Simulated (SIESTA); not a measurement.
**Energy of Ta along an even scaling of the cell**

System: Ta (Im-3m, 1 atom in the cell).
Method: Kohn-Sham DFT of a periodic cell, PBE, PseudoDojo 0.4 standard, converted to PSML, no spin polarisation (SIESTA 5.4.2).

The 7 runs differ only in the geometry, by an even scaling of the cell at fixed fractional positions. The structure derives from an entry of the Crystallography Open Database.

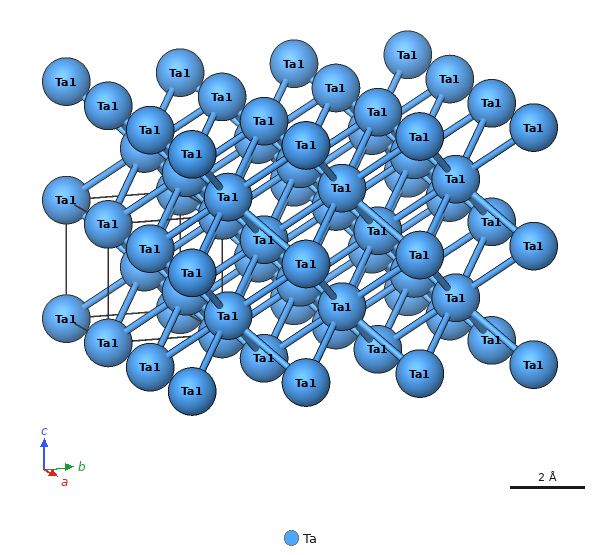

Figure 1. The structure of run 4 (ball-and-stick view of the cell 2 times as large as that of the calculation, set on its symmetry axes, repeated 3 × 3 × 2, seen slightly off an axis; atoms are numbered from 1 in the order of the input).

**The input of run 4**
```
SystemName                      Ta
SystemLabel                     Ta
NumberOfSpecies                 1
NumberOfAtoms                   1
%block ChemicalSpeciesLabel
  1  73 Ta
%endblock ChemicalSpeciesLabel

UseStructFile                   true

%block kgrid.MonkhorstPack
   11   0   0  0.0
    0  11   0  0.0
    0   0  11  0.0
%endblock kgrid.MonkhorstPack
XC.Functional                   GGA
XC.Authors                      PBE
PAO.BasisSize                   DZP
PAO.EnergyShift                 0.003 Ry
Mesh.Cutoff                     800 Ry
OccupationFunction              FD
ElectronicTemperature           0.05 eV
MaxSCFIterations                120
SCF.MustConverge                false
SCF.Mixer.Method                Pulay
SCF.Mixer.Weight                0.25
SCF.Mixer.History               8
SCF.DM.Tolerance                5.0e-05
SCF.H.Tolerance                 1.0e-03 eV
WriteForces                     true
Charge.Mulliken                 end
Charge.Hirshfeld                end
Charge.Voronoi                  end
SaveRho                         true
SaveElectrostaticPotential      true
%block PAO.Basis
  Ta 5
  n=5 0 2
    3.138 0.000
  n=6 0 2
    7.733 0.000
  n=5 1 2
    3.782 0.000
  n=6 1 1
    7.733
  n=5 2 2
    7.181 0.000
%endblock PAO.Basis
```

**File Ta.STRUCT_IN of run 4**
```
  -1.6512800000     1.6512800000     1.6512800000
   1.6512800000    -1.6512800000     1.6512800000
   1.6512800000     1.6512800000    -1.6512800000
1
1  73    0.0000000000     0.0000000000     0.0000000000
```

Command:
```bash
siesta Ta.fdf > Ta.out 2>&1
```

Run 6 has the same physical settings and fractional positions; its lattice vectors (Å) are:
```
  -1.673010    1.673010    1.673010
   1.673010   -1.673010    1.673010
   1.673010    1.673010   -1.673010
```

**Results, with one run withheld**

| run | volume per atom (Å³) | free energy per atom, from the lowest run given (meV) | pressure (GPa) |
| --- | --- | --- | --- |
| 1 | 16.930 | 73.59 | 18.82 |
| 2 | 17.290 | 38.05 | 12.93 |
| 3 | 17.650 | 14.84 | 7.82 |
| 4 | 18.010 | 2.55 | 3.28 |
| 5 | 18.371 | 0.00 | −0.94 |
| 6 | 18.731 | ? | ? |
| 7 | 19.091 | 20.94 | −8.01 |

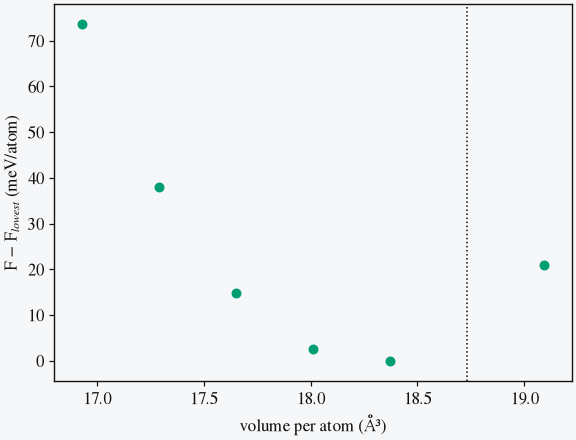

Figure 2. Free energy per atom of the runs given; the dotted line marks run 6.

Fit the runs given and predict run 6.

A cubic polynomial in V^(−2/3) (the Birch–Murnaghan form), fitted to the 6 runs given, misses them by at most 0.05 meV per atom. With x = V^(−2/3) − 0.14632 Å⁻², it reads F = 6.1622 + 5708.7 x + 1.2812e+06 x² + 1.4759e+06 x³ (meV per atom). At run 6 it gives 6.49 meV per atom, and the run itself gives 6.54. The slope of the fit gives a pressure −dF/dV of −4.71 GPa there, and the run prints −4.69 GPa. The fit has its minimum at 18.284 Å³ per atom, where V d²F/dV² gives 206 GPa: the bulk modulus at this level, since symmetry fixes the shape and the positions.

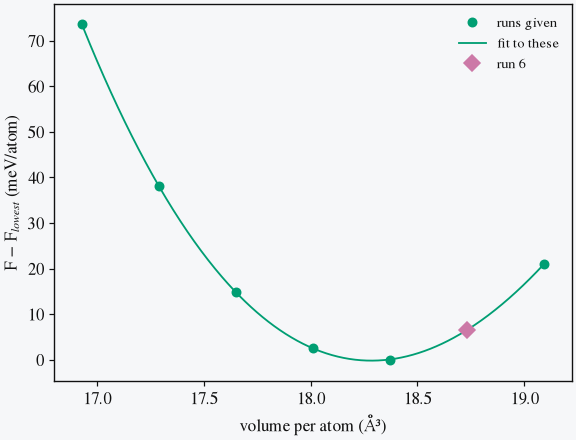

Figure 3. The fit and the withheld run.

**Some lines of the output (run 6)**
```
[...]
outcell: Cell volume (Ang**3)        :     18.7308
stepf: Fermi-Dirac step function
siesta: Etot    =     -1770.886000
siesta: FreeEng =     -1770.895758
        iscf     Eharris(eV)        E_KS(eV)     FreeEng(eV)     dDmax    Ef(eV) dHmax(eV)
siesta: E_KS(eV) =            -1771.2579
siesta: E_KS - E_eggbox =     -1771.2579
siesta: Etot    =     -1771.257908
siesta: FreeEng =     -1771.268349
siesta:         Fermi =      -4.868726
siesta: Cell volume =         18.730764 Ang**3
    Orbital volume contribution        =           1.280924 eV
```

Notes: Points of doubt noted for this run: mulliken charges of long orbitals. Spin–orbit coupling is left out, which matters for Ta. With a small basis of atomic orbitals these values can differ much from converged plane-wave results.

Timing: 7 timed runs behind this (PBE single point) took 23 s to 2 min of wall time each (median 25 s), on one thread of Arm Neoverse V2 or Intel Xeon at 2.5 GHz (Skylake/Cascade Lake). The hosts were shared with other jobs.
